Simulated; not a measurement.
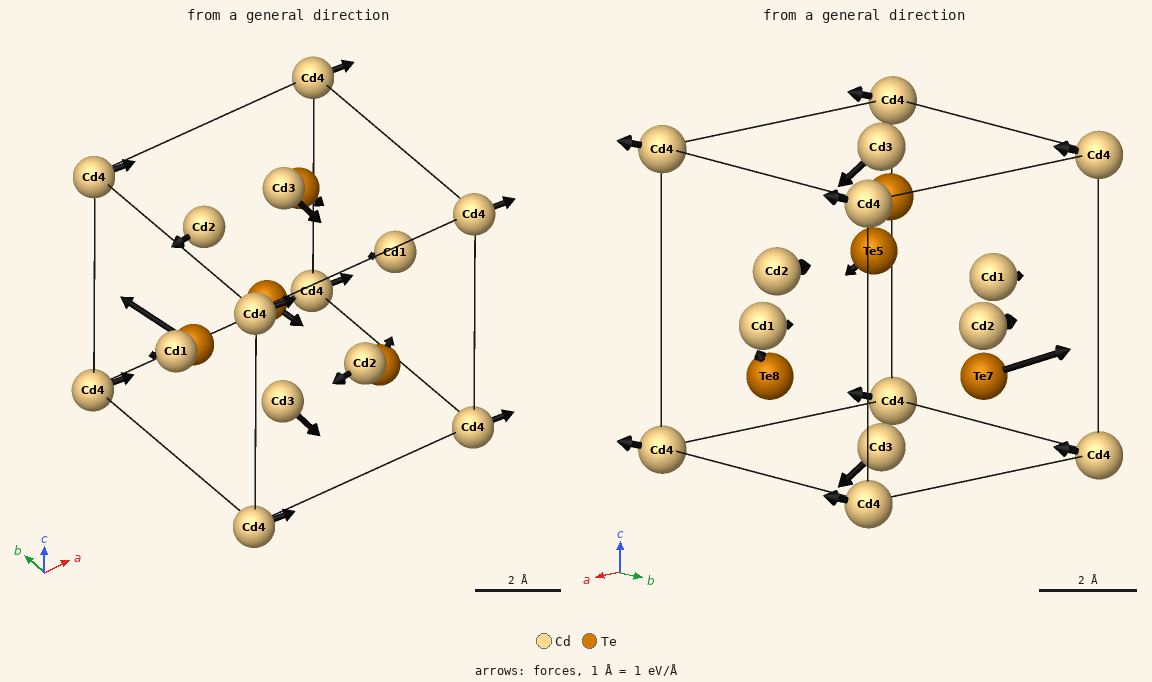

Shown here is a spheres-only view of the crystal, taken from two general directions. Lines trace the edges of the simulation cell. The arrows are the computed forces on the atoms.

System: CdTe. Results below were computed with an electronic-structure code, DFT r2SCAN, scalar-relativistic, plane waves, PAW; the settings were a plane-wave cutoff of 500 eV, k-point mesh 4×4×4, Gaussian smearing of 0.05 eV, no spin polarisation.

Are the atoms in equilibrium?

Answer. No. The atoms still feel forces of up to about 1.6 eV/Å, far above a usual threshold of 0.01 to 0.03 eV/Å.

Find the atom with the largest force.

Answer. Te7, about 1.6 eV/Å.

Provenance: a structure as deposited in the Crystallography Open Database. The cell was then strained or its atoms displaced on purpose. An electronic-structure calculation with the program was run on it.

Run time: the r2SCAN single point behind this (8 atoms in its input) took 72 s of wall time on 2 threads of Arm Neoverse V2, with a peak memory of 1.3 GiB. The host was shared with other jobs. The program was a development build.
